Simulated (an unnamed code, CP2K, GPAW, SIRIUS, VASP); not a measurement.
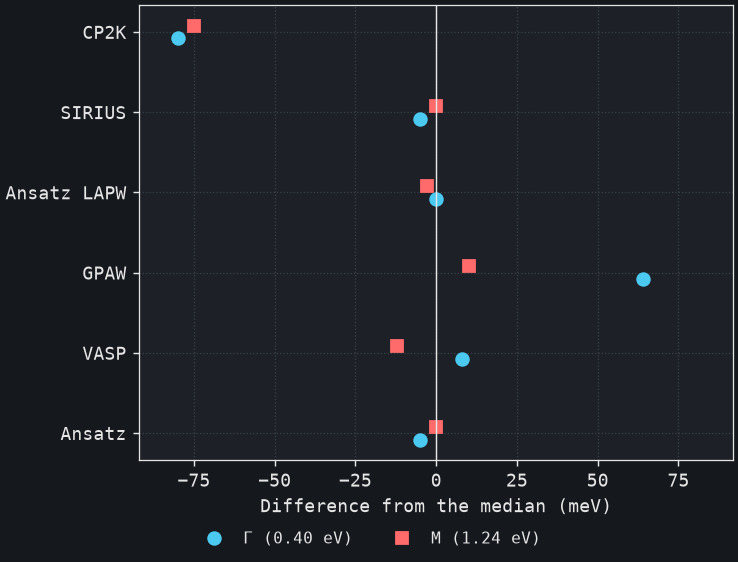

Lowest conduction level at each named k point, counted from the valence-band top at Γ, for wurtzite GaAs, space group P6_3mc, 4 atoms in the cell; a = 3.994 Å, c = 6.586 Å (hexagonal axes). Six runs by five programs used PBEsol (no spin polarisation, no spin-orbit coupling) on the same cell and 8×8×4 k mesh. The plot shows each result less the median of the plane-wave and all-electron runs, which the legend gives.

**How well do the programs agree?**

The plane-wave and all-electron programs (unnamed code, SIRIUS, GPAW, VASP and unnamed-code LAPW) agree within 70 meV at these points; their potentials differ as well, also in the shells treated as valence. CP2K departs by up to −80 meV (at Γ).

```
    program          kind  valence electrons  Γ (eV)  M (eV)
    unnamed   plane waves                 56   0.397   1.239
       VASP   plane waves                 36   0.410   1.227
       GPAW   plane waves                 16   0.466   1.249
unnamed-code LAPW  all-electron                  –   0.402   1.236
     SIRIUS   plane waves                 56   0.397   1.239
       CP2K   local basis                 36   0.322   1.164
```

Settings. PseudoDojo standard (PBEsol files), 1143 eV cutoff, Fermi-Dirac smearing of 0.05 eV (unnamed code). VASP PAW PBE potentials, release 64 (As, Ga_d), 520 eV cutoff, Fermi-Dirac smearing of 0.05 eV (VASP 6.6.1). PAW data sets generated in the run's folder for this functional, 600 eV cutoff, Fermi-Dirac smearing of 0.05 eV (GPAW 26.7.0). all-electron LAPW, Fermi-Dirac smearing of 0.05 eV (unnamed code). PseudoDojo 0.4.1 PBEsol standard (scalar relativistic), 1152 eV cutoff, Fermi-Dirac smearing of 0.05 eV (SIRIUS 7.10.0). POTENTIAL_UZH As GTH-PBE-q5, Ga GTH-PBE-q13; TZVP-MOLOPT-PBE-GTH basis, Fermi-Dirac smearing of 0.026 eV (CP2K 2026.2).

Spin-orbit coupling is left out, which matters for As. LDA, GGA and most meta-GGA functionals understate gaps. The usual form of GaAs is zincblende. GPAW: the potentials hold the d shell of Ga in the core, which widens gaps. VASP: the PAW data sets were made with another functional. CP2K: the potentials were made for another functional. CP2K: the basis of atomic orbitals isn't converged, which shifts gaps and empty levels.

Wall-clock times with 4 atoms in the input: PBEsol single point in the unnamed code (2 runs), 6.9 to 59 s each on 2 threads. Each time covers all that its run computed. The hosts were shared with other jobs. The unnamed code was a development build.
